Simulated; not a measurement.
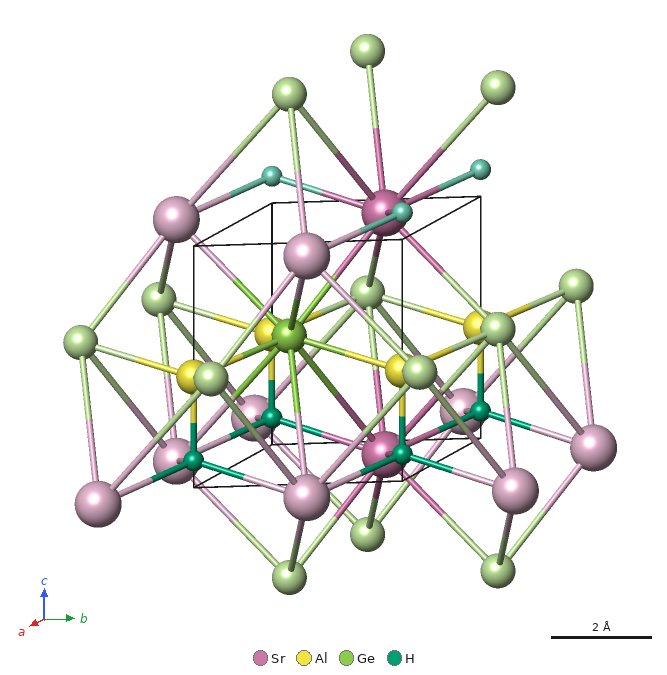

Crystal structure, ball-and-stick style, seen slightly off an axis. Lines trace the edges of the conventional unit cell. Bonded atoms from the next cells complete the picture, in fainter colours.

SrAlGeH, space group P3m1 (No. 156), a = 4.241 Å, b = 4.241 Å, c = 4.983 Å, α = 90.00°, β = 90.00°, γ = 120.00°. The structure comes from a structure listed in the Materials Project. Earlier steps of the study may have refined or changed the cell and positions. The program was used for an electronic-structure calculation on it.

This one geometry was computed with an electronic-structure code (DFT, plane waves, PAW) at three levels of theory: r2SCAN, HSE06 and PBE. It was relaxed beforehand with r2SCAN.

Question: How does the band gap change with the level of theory?

Answer: PBE: a gap of 0.69 eV, indirect; r2SCAN: a gap of 1.01 eV, indirect; HSE06: a gap of 1.21 eV, indirect.

Question: Collect the results in a table.

Answer:
| level | cutoff (eV) | k-mesh of the run's cell | gap (eV) | pressure (GPa) |
| --- | --- | --- | --- | --- |
| r2SCAN | 500 | 12×12×6 | 1.01 | 0.0 |
| HSE06 | 420 | 6×6×4 | 1.21 | 0.1 |
| PBE | 420 | 12×12×6 | 0.69 | 0.9 |

Gaps are taken on the k-mesh or band path of each run.

Wall times with 4 atoms in the input: PBE single point, 6.7 s; r2SCAN single point, 16 s; HSE06 single point, 76 s. They ran on 4 threads of Arm Neoverse V1. Launch command: `dft run input.yaml --threads 4 --pin off --max-ram 4608MiB --backend cpu --events-out ev --progress --plain --runs-dir out`. Each time covers all that its run computed. The hosts were shared with other jobs. The program was a development build.
